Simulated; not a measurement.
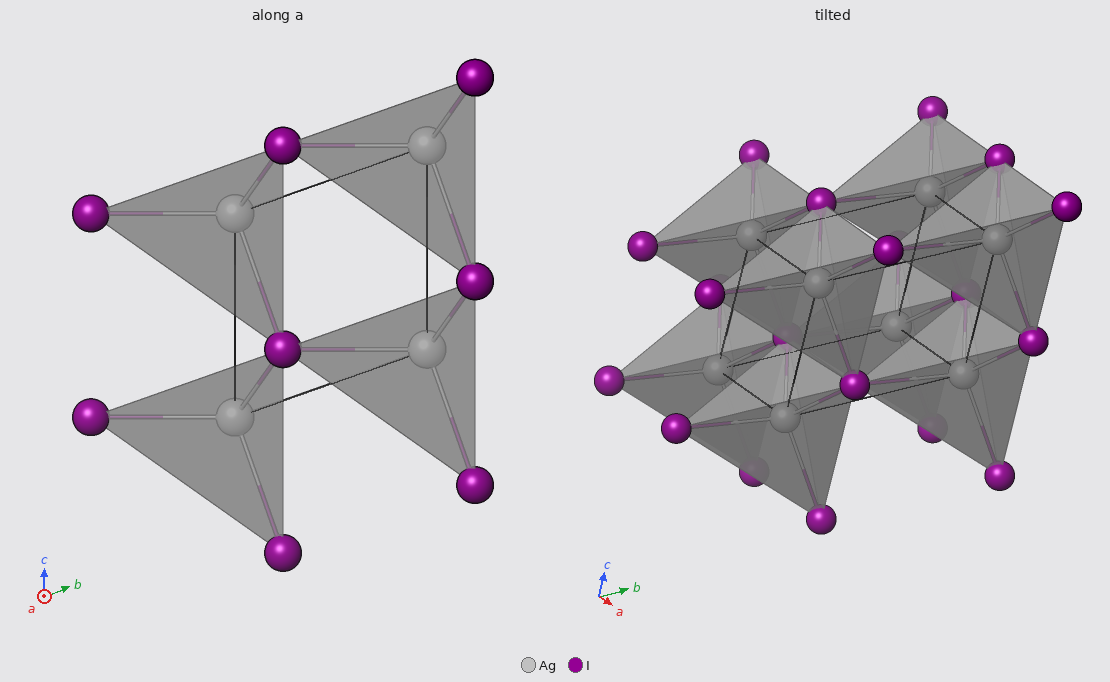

The crystal in a polyhedral representation, seen along the a axis and slightly off an axis. One simulation cell is framed, with atoms on its boundary repeated. Some neighbours outside the box are added.

Input for the calculation:
```yaml
crystal:
  lattice:
    - [0.0, 3.2886327781, 3.2886327781]
    - [3.2886327781, 0.0, 3.2886327781]
    - [3.2886327781, 3.2886327781, 0.0]
  atoms:
    - { symbol: Ag, position: [0.0, 0.0, 0.0] }
    - { symbol: I, position: [0.25, 0.25, 0.25] }
kpoints:
  mp_grid: { grid: [6, 6, 6] }
  band_path:
    path:
      - [0.0, 0.0, 0.0]
      - [-0.5, -0.5, 0.0]
      - [-0.375, -0.375, 0.25]
      - [-0.375, 0.0, 0.375]
      - [0.0, 0.0, 0.5]
      - [-0.5, -0.25, 0.25]
    npoints: 1
hamiltonian:
  xc: r2scan
scf:
  occupations: { method: fixed }
  n_extra_bands: 4
output:
  forces: true
  stress: true
  eigenvalues: true
```
Run as:
```sh
dft run input.yaml --threads 2 --pin off --max-ram 2211MiB --backend cpu --events-out ev --progress --plain --runs-dir out
```

Setup: DFT, r2SCAN, plane waves, PAW; a basis cut at 500 eV, k-points on a 6×6×6 grid, no spin polarisation.

Classify it as metallic or gapped, with the value.

Answer. A semiconductor at this level, with a gap of 1.82 eV, direct.

State the hydrostatic pressure.

Answer. The computed pressure is 0.0 GPa, close to zero.

Provenance: a structure as deposited in the Crystallography Open Database. Earlier steps of the study may have refined or changed the cell and positions. The program was used for an electronic-structure calculation on it.

The r2SCAN single point behind this (2 atoms in its input) took 4.3 s of wall time on 2 threads of AMD EPYC 7R43 (Zen 3). The host was shared, so the time is rough. The program was a development build.
